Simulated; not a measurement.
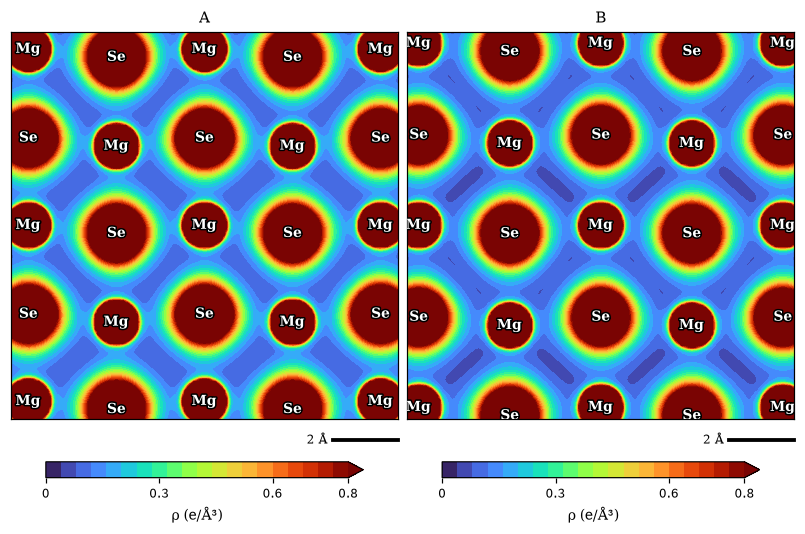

MgSe. The valence charge density (pseudo) of two cells that differ in size, on the (110) plane of each (indices in the axes of the calculation cell), at one length scale and on one colour scale: B has 21.4 Å³ an atom and A 19.4.

Theory: DFT PBE, scalar-relativistic, plane waves, PAW.

In a PAW calculation such maps are meaningful between the atoms, not at the nuclei.

What changes from the larger cell to the smaller?

From the larger cell to the smaller, Mg–Se goes from 2.75 to 2.66 Å, and the density at its midpoint from 0.25 to 0.28 e/Å³; the pressure goes from −1.5 to 5 GPa; the Kohn–Sham gap goes from 1.6 eV to 1.8 eV.

Run times: of two timed runs behind this (PBE single point), the shorter took 32 s of wall time and the longer 37 s, on one thread of Arm Neoverse N1. Shared hosts; development build.
